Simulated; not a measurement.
## Two runs on GaN

System: GaN (Cmm2, 8 atoms in the cell).
Method of the first run: DFT r2SCAN, scalar-relativistic, plane waves, PAW, no spin polarisation.

The structure derives from a Materials Project entry. Text and figures count atoms from 1; the logs count them from 0 in places.

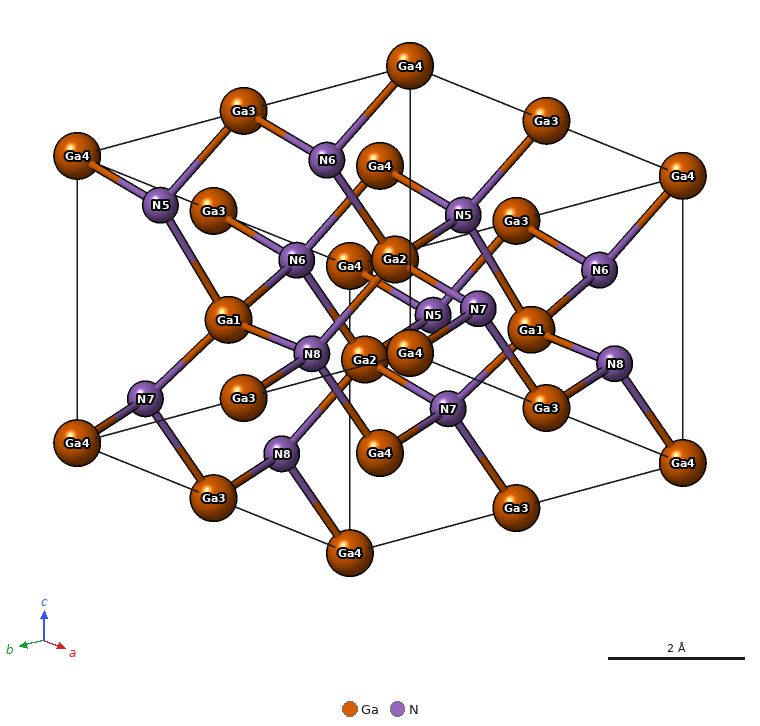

The structure as given in the input (ball-and-stick view of the cell 2 times as large as that of the calculation, set on its symmetry axes, seen at an oblique angle; atoms are numbered from 1 in the order of the input). An atom can appear more than once, as a periodic image.

### The input, the first run
```yaml
crystal:
  lattice:
    - [4.507001215, 0.0, 0.0]
    - [0.0, -4.507001215, 0.0]
    - [0.0, 0.0, -4.507001215]
  atoms:
    - { symbol: Ga, position: [0.0, 0.5, 0.4467495151] }
    - { symbol: Ga, position: [0.5, 0.0, 0.5] }
    - { symbol: Ga, position: [0.5, 0.5, 0.0] }
    - { symbol: Ga, position: [0.0, 0.0, 0.0] }
    - { symbol: "N", position: [0.75, 0.75, 0.75] }
    - { symbol: "N", position: [0.25, 0.25, 0.75] }
    - { symbol: "N", position: [0.25, 0.75, 0.25] }
    - { symbol: "N", position: [0.75, 0.25, 0.25] }
basis:
  ecutwfc: 500
kpoints:
  mp_grid: { grid: [6, 6, 6] }
hamiltonian:
  xc: r2scan
scf:
  occupations: { method: gaussian, width: 0.05 }
output:
  forces: true
  stress: true
  eigenvalues: true
```

Launched with:
```bash
dft run input.yaml --threads 2 --pin off --max-ram 5120MiB --backend cpu --events-out ev --progress --plain --runs-dir out
```

Hardware: 2 threads of Intel Xeon (Sapphire Rapids), 32 GiB of memory available, shared host.

### Output, shortened to warnings, some set-up lines, iterations and results (the first run)
```
Basis set: ecut = 500 eV, 2325 PW (Γ), exchange–correlation on 144×144×144 points (64 copies of the dense FFT grid, shifted against one another)
Symmetry: 4 space group operations
k-points: 52 of 216 (time reversal used)
Initial density: superposition of atomic densities (neutral atoms: chi_scale 0, normalization atom), corrected by the library's trained network
[...]
SCF iter   1: F=—  HF=-16704.855578 eV  |F-HF|=—  |Δ(HF+E_count)|=         —  Δρ=1.24e-2  dr2=5.66e-2  dr2_τ=3.84e-1  ethr=1.77e-3  ⟨swp⟩=6.4  Hψ=8466  notcnv=0  defer=4
SCF iter   2: F=—  HF=-16704.979582 eV  |F-HF|=—  |Δ(HF+E_count)|=   1.24e-1  Δρ=5.81e-3  dr2=1.98e-2  dr2_τ=5.95e-4  ethr=7.85e-5  ⟨swp⟩=2.0  Hψ=4811  notcnv=0  defer=183
SCF iter   3: F=—  HF=-16704.978559 eV  |F-HF|=—  |Δ(HF+E_count)|=   1.02e-3  Δρ=3.64e-3  dr2=5.40e-3  dr2_τ=1.91e-4  ethr=2.75e-5  ⟨swp⟩=3.0  Hψ=4238  notcnv=0  defer=131
SCF iter   4: F=—  HF=-16704.978565 eV  |F-HF|=—  |Δ(HF+E_count)|=   5.80e-6  Δρ=3.31e-4  dr2=7.55e-5  dr2_τ=2.33e-5  ethr=7.50e-6  ⟨swp⟩=2.3  Hψ=4003  notcnv=0  defer=131
SCF iter   5: F=—  HF=-16704.978607 eV  |F-HF|=—  |Δ(HF+E_count)|=   4.20e-5  Δρ=1.60e-4  dr2=1.64e-5  dr2_τ=2.06e-6  ethr=1.05e-7  ⟨swp⟩=2.0  Hψ=3873  notcnv=0  defer=131
SCF iter   6: F=—  HF=-16704.978616 eV  |F-HF|=—  |Δ(HF+E_count)|=   9.22e-6  Δρ=8.32e-5  dr2=7.09e-6  dr2_τ=1.05e-6  ethr=2.28e-8  ⟨swp⟩=2.0  Hψ=3977  notcnv=0  defer=131
SCF iter   7: F=—  HF=-16704.978615 eV  |F-HF|=—  |Δ(HF+E_count)|=   1.07e-6  Δρ=1.65e-5  dr2=2.29e-7  dr2_τ=1.56e-8  ethr=9.85e-9  ⟨swp⟩=2.0  Hψ=2690  notcnv=0  defer=131
SCF iter   8: F=-16704.978615 eV  HF=-16704.978616 eV  |F-HF|=4.53e-8  |Δ(HF+E_count)|=   1.19e-7  Δρ=9.00e-6  dr2=7.52e-8  dr2_τ=3.48e-9  ethr=1.39e-10  ⟨swp⟩=9.1  Hψ=9607  …
SCF 1 converged in 8 iterations: F = -16704.978615 eV  dr2 = 7.52e-8
SCF converged after 8 iterations
Free energy (F): -16704.978615 eV
Harris-Foulkes:  -16704.978616 eV  (|F-HF|=4.53e-8)
Internal energy: -16704.978615 eV  (E = F + TS)
E sigma→0 (E₀):  -16704.978615 eV
Fermi energy:    10.472609 eV
--- Per-component energies (eV) ---
  E_band       = -68.486029
  E_kinetic    = 988.021327
  E_local      = -7838.540498  (includes V_loc(G=0)·N_el)
  E_nonlocal   = 1905.211231
  E_hartree    = 3613.720139
  E_xc         = -487.027817
  E_vxc        = -574.482480  (∫ρ·V_xc dr)
  E_paw        = -8548.234941  (= ΣΔE_a)
  E_vpaw       = -1807.568740  (= ΣTr[D̂ρ^β])
  E_aug_tail   = -0.000080  (compensation charges beyond the density's cutoff)
  E_vtau       = 31.426684  (kinetic-family band-sum trace: ∫τ·v_τ [+ j·A + Jᵃ·Aᵃ] dr)
  E_ewald      = -6335.397438
  E_core_change = -2.730538  (= ΣΔE_core)
  E_smearing   = -0.000000  (= −TS)
  E_closure    = 0.000000  (closes the sum)
  Σ components = -16704.978615   (vs F -16704.978615, Δ=0.00e0)
--- Forces (eV/Å), atoms counted from 1 ---
  atom   1  Ga    -0.00000000    -0.00000000    -4.16644151
  atom   2  Ga     0.00000000    -0.00000000    -0.78924895
  atom   3  Ga    -0.00000000    -0.00000000     1.06796804
  atom   4  Ga     0.00000000    -0.00000000     1.06796804
  atom   5  N      0.29405677     0.29405677     0.53501741
  atom   6  N     -0.29405677    -0.29405677     0.53501741
  atom   7  N      0.84829605    -0.84829605     0.87485335
  atom   8  N     -0.84829605     0.84829605     0.87485335
  max |Σ_I F_I| component: 1.29e-5 eV/Å
--- Stress (GPa, compression-positive) ---
        1.585155      -3.599021       0.000000
       -3.599021       1.585155      -0.000000
        0.000000       0.000000      -1.379081
  P = ⅓ Tr σ = 0.5971 GPa (5.971 kbar)
```

For the second run the input was changed thus:
```diff
-    - { symbol: Ga, position: [0.0, 0.5, 0.4467495151] }
+    - { symbol: Ga, position: [0.0, 0.5, 0.4600621363] }
```

What does this change do to the results?

With the same functional and potentials, the second run lies 27.6 meV per atom lower. The gap on the mesh goes from 1.88 to 1.97 eV. The pressure goes from 0.60 to −0.17 GPa. The largest force goes from 4.166 to 3.190 eV/Å. The number of SCF iterations is the same.

### Output, shortened to warnings, some set-up lines, iterations and results (the second run)
```
Basis set: ecut = 500 eV, 2325 PW (Γ), exchange–correlation on 144×144×144 points (64 copies of the dense FFT grid, shifted against one another)
Symmetry: 4 space group operations
k-points: 52 of 216 (time reversal used)
Initial density: superposition of atomic densities (neutral atoms: chi_scale 0, normalization atom), corrected by the library's trained network
[...]
SCF iter   1: F=—  HF=-16705.076135 eV  |F-HF|=—  |Δ(HF+E_count)|=         —  Δρ=1.24e-2  dr2=5.51e-2  dr2_τ=3.79e-1  ethr=1.77e-3  ⟨swp⟩=6.2  Hψ=8388  notcnv=0
SCF iter   2: F=—  HF=-16705.200504 eV  |F-HF|=—  |Δ(HF+E_count)|=   1.24e-1  Δρ=5.80e-3  dr2=1.95e-2  dr2_τ=5.95e-4  ethr=7.65e-5  ⟨swp⟩=2.0  Hψ=4809  notcnv=0  defer=183
SCF iter   3: F=—  HF=-16705.199551 eV  |F-HF|=—  |Δ(HF+E_count)|=   9.53e-4  Δρ=3.65e-3  dr2=5.35e-3  dr2_τ=1.85e-4  ethr=2.70e-5  ⟨swp⟩=3.0  Hψ=4227  notcnv=0  defer=131
SCF iter   4: F=—  HF=-16705.199590 eV  |F-HF|=—  |Δ(HF+E_count)|=   3.88e-5  Δρ=3.15e-4  dr2=6.32e-5  dr2_τ=2.10e-5  ethr=7.43e-6  ⟨swp⟩=2.2  Hψ=3932  notcnv=0  defer=131
SCF iter   5: F=—  HF=-16705.199631 eV  |F-HF|=—  |Δ(HF+E_count)|=   4.11e-5  Δρ=1.49e-4  dr2=1.35e-5  dr2_τ=1.55e-6  ethr=8.78e-8  ⟨swp⟩=2.0  Hψ=3873  notcnv=0  defer=131
SCF iter   6: F=—  HF=-16705.199640 eV  |F-HF|=—  |Δ(HF+E_count)|=   9.05e-6  Δρ=7.58e-5  dr2=5.91e-6  dr2_τ=8.69e-7  ethr=1.87e-8  ⟨swp⟩=2.0  Hψ=3977  notcnv=0  defer=131
SCF iter   7: F=—  HF=-16705.199639 eV  |F-HF|=—  |Δ(HF+E_count)|=   1.03e-6  Δρ=1.62e-5  dr2=2.26e-7  dr2_τ=1.60e-8  ethr=8.21e-9  ⟨swp⟩=2.0  Hψ=2778  notcnv=0  defer=131
SCF iter   8: F=-16705.199639 eV  HF=-16705.199639 eV  |F-HF|=5.48e-8  |Δ(HF+E_count)|=   1.18e-7  Δρ=9.77e-6  dr2=8.91e-8  dr2_τ=4.25e-9  ethr=1.39e-10  ⟨swp⟩=9.1  Hψ=9587  …
SCF 1 converged in 8 iterations: F = -16705.199639 eV  dr2 = 8.91e-8
SCF converged after 8 iterations
Free energy (F): -16705.199639 eV
Harris-Foulkes:  -16705.199639 eV  (|F-HF|=5.48e-8)
Internal energy: -16705.199639 eV  (E = F + TS)
E sigma→0 (E₀):  -16705.199639 eV
Fermi energy:    10.467999 eV
--- Per-component energies (eV) ---
  E_band       = -67.426781
  E_kinetic    = 987.700253
  E_local      = -7827.431801  (includes V_loc(G=0)·N_el)
  E_nonlocal   = 1905.304111
  E_hartree    = 3609.003033
  E_xc         = -486.885467
  E_vxc        = -574.284206  (∫ρ·V_xc dr)
  E_paw        = -8548.538698  (= ΣΔE_a)
  E_vpaw       = -1808.138171  (= ΣTr[D̂ρ^β])
  E_aug_tail   = -0.000081  (compensation charges beyond the density's cutoff)
  E_vtau       = 31.410376  (kinetic-family band-sum trace: ∫τ·v_τ [+ j·A + Jᵃ·Aᵃ] dr)
  E_ewald      = -6341.620453
  E_core_change = -2.730538  (= ΣΔE_core)
  E_smearing   = -0.000000  (= −TS)
  E_closure    = -0.000000  (closes the sum)
  Σ components = -16705.199639   (vs F -16705.199639, Δ=0.00e0)
--- Forces (eV/Å), atoms counted from 1 ---
  atom   1  Ga     0.00000000    -0.00000000    -3.19021048
  atom   2  Ga    -0.00000000    -0.00000000    -0.59534418
  atom   3  Ga     0.00000000    -0.00000000     0.80321799
  atom   4  Ga     0.00000000    -0.00000000     0.80321799
  atom   5  N      0.26179358     0.26179358     0.44587877
  atom   6  N     -0.26179358    -0.26179358     0.44587877
  atom   7  N      0.57728498    -0.57728498     0.64367255
  atom   8  N     -0.57728498     0.57728498     0.64367255
  max |Σ_I F_I| component: 1.60e-5 eV/Å
--- Stress (GPa, compression-positive) ---
        0.390962      -2.634116       0.000000
       -2.634116       0.390962      -0.000000
        0.000000      -0.000000      -1.282655
  P = ⅓ Tr σ = -0.1669 GPa (-1.669 kbar)
```

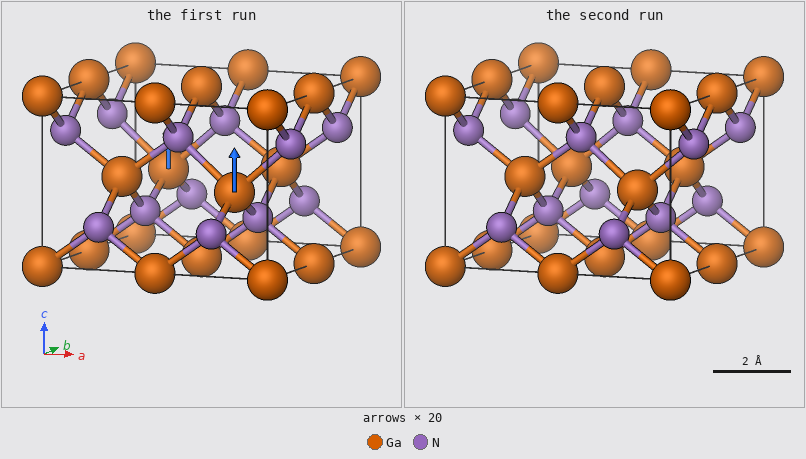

The two input geometries at one scale (ball-and-stick view of the cell 2 times as large as that of the calculation, set on its symmetry axes, seen slightly off an axis). The blue arrows on the first give the shifts of the atoms relative to the cell, magnified 20 times. The largest move is that of a Ga atom, 0.060 Å. N stays in place. The cell doesn't change. Among the contacts that change: Ga–N 2.099 → 2.061 Å, Ga–N 1.824 → 1.854 Å.

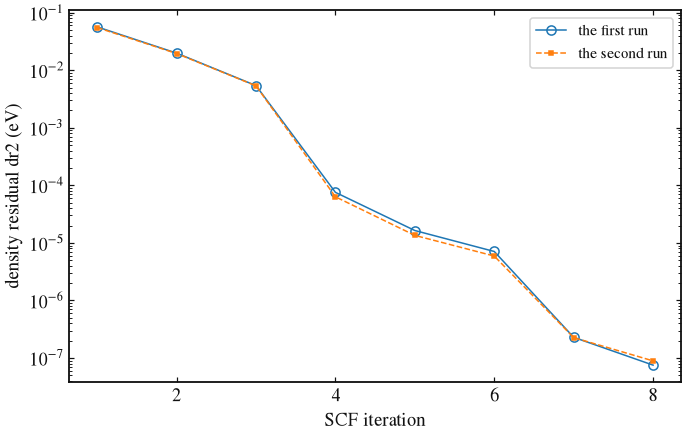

Convergence of the two runs: density residual dr2 against the SCF iteration. The first run takes 8 iterations in all, and the second run takes 8.

### The two runs side by side

| quantity | the first run | the second run |
| --- | --- | --- |
| outcome | converged | converged |
| free energy per atom (eV) | −2088.1223 | −2088.1500 |
| gap on the mesh (eV) | 1.88 | 1.97 |
| pressure (GPa) | 0.60 | −0.17 |
| largest force (eV/Å) | 4.166 | 3.190 |
| SCF iterations | 8 | 8 |
| irreducible k-points | 52 | 52 |
| plane waves at Γ | 2325 | 2325 |
| wall time (shared host) | 14 s | 14 s |
